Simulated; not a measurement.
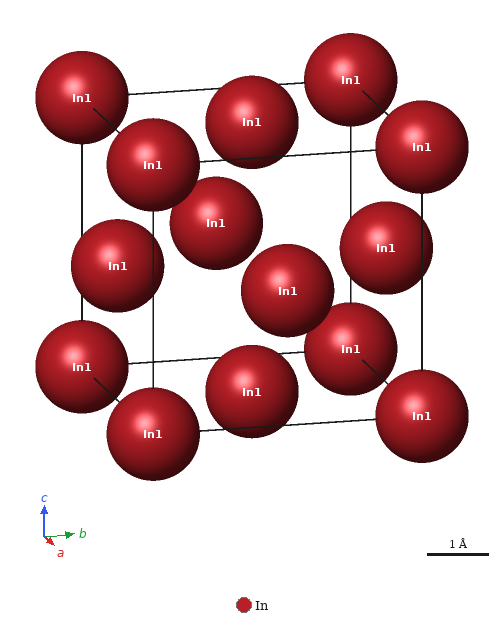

**Figure 1.** The structure as given in the input (spheres-only view of the cell 4 times as large as that of the calculation, set on its symmetry axes, seen slightly off an axis; atoms are numbered from 1 in the order of the input).

## Two runs on In

System: In (1 atom in the cell).
Method of the first run: DFT PBE, scalar-relativistic, plane waves, PAW, no spin polarisation.

The structure was made by swapping elements on the sites of another compound; it need not be a known phase. Text and figures count atoms from 1; the logs count them from 0 in places.

## Input, the first run
```yaml
crystal:
  lattice:
    - [0.0, 2.3103428605, 2.3103428605]
    - [2.3103428605, 0.0, 2.3103428605]
    - [2.3103428605, 2.3103428605, 0.0]
  atoms:
    - { symbol: In, position: [0.0, 0.0, 0.0] }
basis:
  ecutwfc: 420
kpoints:
  mp_grid: { grid: [6, 6, 6] }
hamiltonian:
  xc: pbe
scf:
  occupations: { method: gaussian, width: 0.1 }
output:
  forces: true
  stress: true
  eigenvalues: true
```

Hardware: 1 thread of an x86-64 CPU, shared host.

## Output, shortened to warnings, some set-up lines, iterations and results (the first run)
```
Basis set: ecut = 420 eV, 531 PW (Γ), exchange–correlation on 48×48×48 points (8 copies of the dense FFT grid, shifted against one another)
Symmetry: 48 space group operations
k-points: 16 of 216
Initial density: superposition of atomic densities (neutral atoms: chi_scale 0, normalization atom), corrected by the library's trained network
[...]
SCF iter   1: F=—  HF=-5597.847997 eV  |F-HF|=—  |Δ(HF+E_count)|=         —  Δρ=2.05e-3  dr2=7.85e-4  ethr=1.77e-3  ⟨swp⟩=4.9  Hψ=1030  notcnv=0
SCF iter   2: F=—  HF=-5597.847557 eV  |F-HF|=—  |Δ(HF+E_count)|=   4.39e-4  Δρ=1.10e-3  dr2=1.82e-4  ethr=6.04e-6  ⟨swp⟩=1.2  Hψ=309  notcnv=0
SCF iter   3: F=—  HF=-5597.847580 eV  |F-HF|=—  |Δ(HF+E_count)|=   2.21e-5  Δρ=8.08e-5  dr2=2.11e-6  ethr=1.40e-6  ⟨swp⟩=1.0  Hψ=168  notcnv=0
SCF iter   4: F=—  HF=-5597.847581 eV  |F-HF|=—  |Δ(HF+E_count)|=   1.64e-6  Δρ=2.30e-5  dr2=9.20e-8  ethr=1.63e-8  ⟨swp⟩=2.1  Hψ=271  notcnv=0
SCF iter   5: F=-5597.847581 eV  HF=-5597.847581 eV  |F-HF|=3.17e-9  |Δ(HF+E_count)|=   4.74e-8  Δρ=6.21e-6  dr2=5.14e-9  ethr=7.08e-10  ⟨swp⟩=2.1  Hψ=268  notcnv=0
SCF iter   6: F=-5597.847581 eV  HF=-5597.847581 eV  |F-HF|=7.55e-11  |Δ(HF+E_count)|=  5.73e-11  Δρ=4.82e-7  dr2=5.03e-11  ethr=3.96e-11  ⟨swp⟩=3.1  Hψ=641  notcnv=0
SCF 1 converged in 6 iterations: F = -5597.847581 eV  dr2 = 5.03e-11
SCF converged after 6 iterations
Free energy (F): -5597.847581 eV
Harris-Foulkes:  -5597.847581 eV  (|F-HF|=7.55e-11)
Internal energy: -5597.844515 eV  (E = F + TS)
E sigma→0 (E₀):  -5597.846048 eV
Entropy (-TS):   -0.003066 eV (-3.066 meV/atom)
Fermi energy:    11.044735 eV
--- Per-component energies (eV) ---
  E_band       = -13.470323
  E_kinetic    = 242.116798
  E_local      = -1038.284503  (includes V_loc(G=0)·N_el)
  E_nonlocal   = 366.247983
  E_hartree    = 408.230705
  E_xc         = -216.211723
  E_vxc        = -100.325943  (∫ρ·V_xc dr)
  E_paw        = -4152.607238  (= ΣΔE_a)
  E_vpaw       = -299.686379  (= ΣTr[D̂ρ^β])
  E_aug_tail   = 0.000026  (compensation charges beyond the density's cutoff)
  E_ewald      = -1207.336564
  E_smearing   = -0.003066  (= −TS)
  E_closure    = 0.000000  (closes the sum)
  Σ components = -5597.847581   (vs F -5597.847581, Δ=0.00e0)
--- Forces (eV/Å), atoms counted from 1 ---
  atom   1  In    -0.00000000    -0.00000000     0.00000000
  max |Σ_I F_I| component: 5.26e-31 eV/Å
--- Stress (GPa, compression-positive) ---
        3.942660       0.000000      -0.000000
       -0.000000       3.942660       0.000000
       -0.000000      -0.000000       3.942660
  P = ⅓ Tr σ = 3.9427 GPa (39.427 kbar)
```

For the second run the input was changed thus:
```diff
-  mp_grid: { grid: [6, 6, 6] }
+  mp_grid: { grid: [16, 16, 16] }
```

How does the second run compare with the first run?

The free energy of the second run is 42.9 meV per atom higher, which measures how much it depends on this numerical setting. The pressure goes from 3.94 to 5.12 GPa. The SCF takes 7 iterations against 6. The irreducible k-points go from 16 to 145.

## Output, shortened to warnings, some set-up lines, iterations and results (the second run)
```
Basis set: ecut = 420 eV, 531 PW (Γ), exchange–correlation on 48×48×48 points (8 copies of the dense FFT grid, shifted against one another)
Symmetry: 48 space group operations
k-points: 145 of 4096
Initial density: superposition of atomic densities (neutral atoms: chi_scale 0, normalization atom), corrected by the library's trained network
[...]
SCF iter   1: F=—  HF=-5597.805035 eV  |F-HF|=—  |Δ(HF+E_count)|=         —  Δρ=8.05e-4  dr2=1.33e-4  ethr=1.77e-3  ⟨swp⟩=4.9  Hψ=9398  notcnv=0
SCF iter   2: F=—  HF=-5597.804630 eV  |F-HF|=—  |Δ(HF+E_count)|=   4.06e-4  Δρ=4.77e-4  dr2=6.47e-5  ethr=1.02e-6  ⟨swp⟩=2.1  Hψ=3520  notcnv=0
SCF iter   3: F=—  HF=-5597.804656 eV  |F-HF|=—  |Δ(HF+E_count)|=   2.64e-5  Δρ=4.20e-4  dr2=2.89e-5  ethr=4.97e-7  ⟨swp⟩=2.0  Hψ=2467  notcnv=0
SCF iter   4: F=—  HF=-5597.804641 eV  |F-HF|=—  |Δ(HF+E_count)|=   1.47e-5  Δρ=1.22e-4  dr2=2.37e-6  ethr=2.22e-7  ⟨swp⟩=2.3  Hψ=2477  notcnv=0
SCF iter   5: F=—  HF=-5597.804641 eV  |F-HF|=—  |Δ(HF+E_count)|=   5.95e-7  Δρ=1.08e-4  dr2=1.69e-6  ethr=1.82e-8  ⟨swp⟩=2.0  Hψ=2469  notcnv=0
SCF iter   6: F=—  HF=-5597.804640 eV  |F-HF|=—  |Δ(HF+E_count)|=   7.59e-7  Δρ=5.32e-5  dr2=3.99e-7  ethr=1.30e-8  ⟨swp⟩=2.0  Hψ=2278  notcnv=0
SCF iter   7: F=-5597.804640 eV  HF=-5597.804640 eV  |F-HF|=2.67e-8  |Δ(HF+E_count)|=   2.34e-7  Δρ=1.23e-5  dr2=2.13e-8  ethr=7.69e-10  ⟨swp⟩=4.5  Hψ=6486  notcnv=0
SCF 1 converged in 7 iterations: F = -5597.804640 eV  dr2 = 2.13e-8
SCF converged after 7 iterations
Free energy (F): -5597.804640 eV
Harris-Foulkes:  -5597.804640 eV  (|F-HF|=2.67e-8)
Internal energy: -5597.801789 eV  (E = F + TS)
E sigma→0 (E₀):  -5597.803214 eV
Entropy (-TS):   -0.002851 eV (-2.851 meV/atom)
Fermi energy:    11.150161 eV
--- Per-component energies (eV) ---
  E_band       = -13.160977
  E_kinetic    = 242.190157
  E_local      = -1038.450174  (includes V_loc(G=0)·N_el)
  E_nonlocal   = 366.129021
  E_hartree    = 408.310443
  E_xc         = -216.408535
  E_vxc        = -100.552340  (∫ρ·V_xc dr)
  E_paw        = -4152.236163  (= ΣΔE_a)
  E_vpaw       = -299.104057  (= ΣTr[D̂ρ^β])
  E_aug_tail   = 0.000026  (compensation charges beyond the density's cutoff)
  E_ewald      = -1207.336564
  E_smearing   = -0.002851  (= −TS)
  E_closure    = -0.000000  (closes the sum)
  Σ components = -5597.804640   (vs F -5597.804640, Δ=0.00e0)
--- Forces (eV/Å), atoms counted from 1 ---
  atom   1  In    -0.00000000    -0.00000000     0.00000000
  max |Σ_I F_I| component: 4.60e-31 eV/Å
--- Stress (GPa, compression-positive) ---
        5.116530       0.000000      -0.000000
       -0.000000       5.116530       0.000000
        0.000000      -0.000000       5.116530
  P = ⅓ Tr σ = 5.1165 GPa (51.165 kbar)
```

## The two runs side by side

```tsv
quantity	the first run	the second run
outcome	converged	converged
free energy per atom (eV)	−5597.8476	−5597.8046
energy per atom, smearing taken to zero (eV)	−5597.8460	−5597.8032
gap on the mesh (eV)	0.00	0.00
pressure (GPa)	3.94	5.12
largest force (eV/Å)	0.000	0.000
SCF iterations	6	7
irreducible k-points	16	145
plane waves at Γ	531	531
```

For the second run: The cell is under a pressure of 5.1 GPa at this level, so it is not at its volume of zero pressure.

Timing: of two timed runs behind this (PBE single point), the shorter took 0.4 s of wall time and the longer 1.8 s, on one thread (processor not recorded). The program was a development build.
